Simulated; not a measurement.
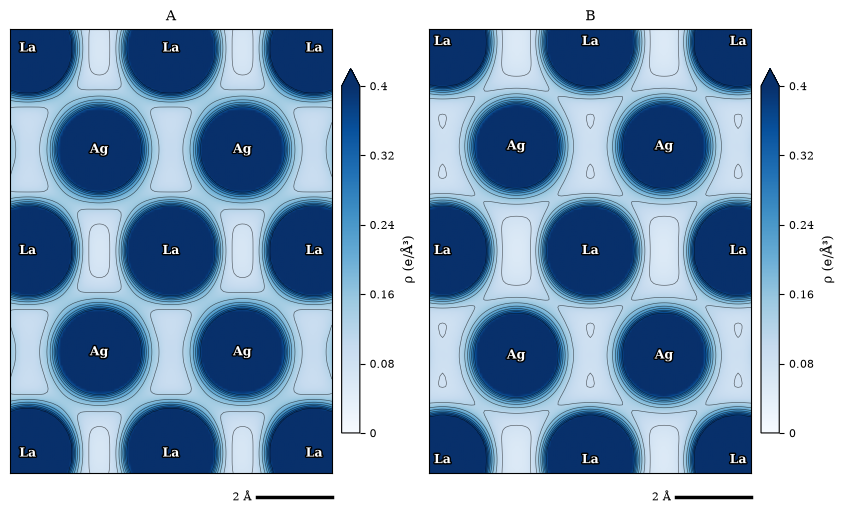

LaAg. The valence charge density (pseudo) of two cells that differ in size, on the (11̄0) plane of each (indices in the axes of the calculation cell), at one length scale and on one colour scale; one has 28.1 and the other 30.9 Å³ an atom.

These are results of an electronic-structure code, DFT PBE, scalar-relativistic, plane waves, PAW, not measurements.

In a PAW calculation such maps are meaningful between the atoms, not at the nuclei.

Q: Which is the denser cell? Describe the effect of the change.

A: Panel A is the smaller cell, by 9 % in volume. From the larger cell to the smaller, La–Ag goes from 3.42 to 3.32 Å, and the density at its midpoint from 0.12 to 0.14 e/Å³; the pressure goes from −4.0 to 0.0 GPa.

Of two timed runs behind this (PBE single point; inputs of 2 atoms), the shorter took 15 s of wall time and the longer 41 s, on one thread of Arm Neoverse N1. The hosts were shared with other jobs. The program was a development build.
